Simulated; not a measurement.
Input file:

```
crystal:
  lattice:
    - [-2.117314413, 2.117314413, 5.0120183374]
    - [2.117314413, -2.117314413, 5.0120183374]
    - [2.117314413, 2.117314413, -5.0120183374]
  atoms:
    - { symbol: Ca, position: [0.0, 0.0, 0.0] }
    - { symbol: As, position: [0.378877375, 0.378877375, 0.0] }
    - { symbol: As, position: [0.621122625, 0.621122625, 0.0] }
    - { symbol: Pd, position: [0.75, 0.25, 0.5] }
    - { symbol: Pd, position: [0.25, 0.75, 0.5] }
basis:
  ecutwfc: 420
kpoints:
  mp_grid: { grid: [12, 12, 12] }
hamiltonian:
  xc: pbesol
scf:
  occupations: { method: gaussian, width: 0.1 }
output:
  forces: true
  stress: true
  eigenvalues: true
  write_density: true
  write_potential: true
  elf: true
  volumetric_format: npy
relax:
  adjacent_minimum: "off"
  f_tol: 0.01
  max_steps: 30
  cell: { stress_tol: 0.1, fix: [volume] }
```

Launched as:

```sh
dft run input.yaml --threads 2 --pin off --max-ram 5120MiB --backend cpu --events-out ev --progress --plain --runs-dir out
```

Below, planes, directions and counts refer to the conventional cell (a = 4.23 Å, b = 4.23 Å, c = 10.06 Å, α = 90.00°, β = 90.00°, γ = 90.00°).

The fields are those of the run's last geometry, not of the input's.

Space group I4/mmm; a structure from a database of computed crystals, not necessarily the ambient phase; changed on purpose from its base cell (volume × 0.97, shape and atoms relaxed); computed pressure about 3 GPa in this cell.

All numbers below come from DFT PBEsol, scalar-relativistic, plane waves, PAW.

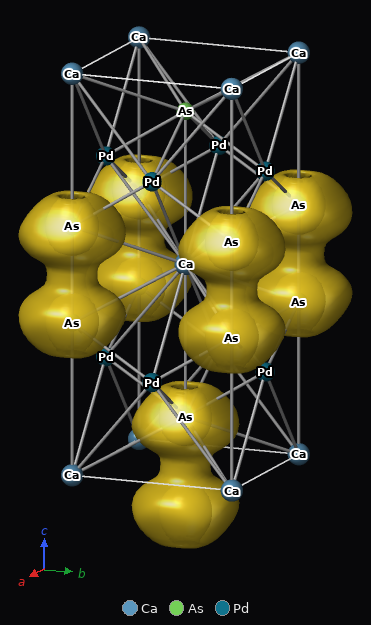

CaAs$_{2}$Pd$_{2}$. Isosurface of the ELF at 0.55 (yellow), seen slightly off an axis. Only the valence region is drawn (cores and ρ < 0.01 e/Å³ removed). Sticks mark near contacts.

In a PAW calculation such maps are meaningful between the atoms, not at the nuclei.

> Where are the electrons localised?

The ELF exceeds this value in two regions between bonded As–As atoms, counted in one cell of 10 atoms. Regions shared between cells count once.

Values along some short contacts:
As–As (2.41 Å): the ELF peaks at about 0.65 between the atoms. As–Pd (2.49 Å): the ELF is about 0.35 at the midpoint.

> Does the calculation make it a metal, or give it a gap?

It is metallic or semimetallic at this level of theory: no gap opens.

Time and hardware: a run of the PBEsol fixed-volume relaxation behind this (5 atoms in its input) needed 1.8 min of wall time on 2 threads of Arm Neoverse V1, with a peak memory of 0.75 GiB. The host was shared with other jobs. The program was a development build.
